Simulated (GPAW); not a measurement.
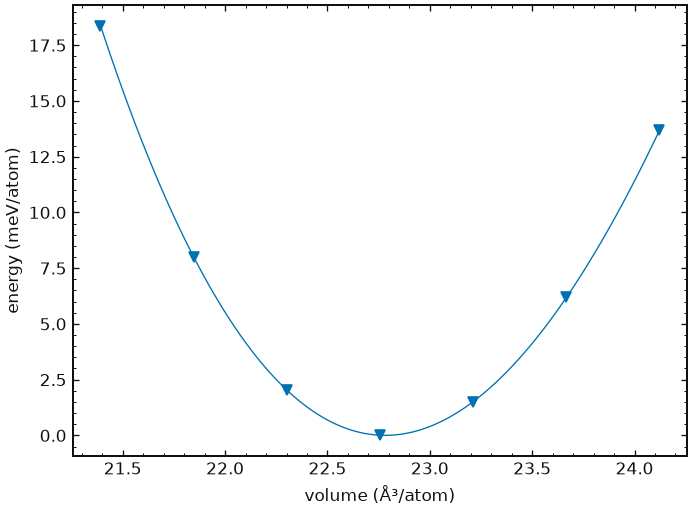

Plotted: energy against volume.

Computed with GPAW 26.7.0: PAW DFT in plane waves, on a grid or in atomic orbitals, no spin polarisation; energies at scaled volumes of the given cell, shape and fractions fixed, counted from the fit's minimum, third-order Birch-Murnaghan fit. Level: PBEint.

> For which of these solids was it computed?
A. ZnSe, F-43m (No. 216)
B. ZnS, F-43m (No. 216)
C. HgSe, F-43m (No. 216)

A, ZnSe: energy from 0.01 meV/atom to 18.38 meV/atom, V0 22.78 Å³/atom, B0 61.8 GPa. The others give: ZnS, energy from 0.20 meV/atom to 18.38 meV/atom, V0 19.59 Å³/atom, B0 74.8 GPa; HgSe, energy from 0.10 meV/atom to 66.28 meV/atom, V0 29.61 Å³/atom, B0 47.7 GPa.

For HgSe, limits of the calculation: spin-orbit coupling left out, heavy elements.

Timing: 3 timed runs behind this (PBEint equation of state; inputs of 2 atoms) needed 70 to 90 s of wall time each, on one thread of various AMD EPYC and Arm Neoverse processors. The hosts were shared with other jobs, which can slow a run.
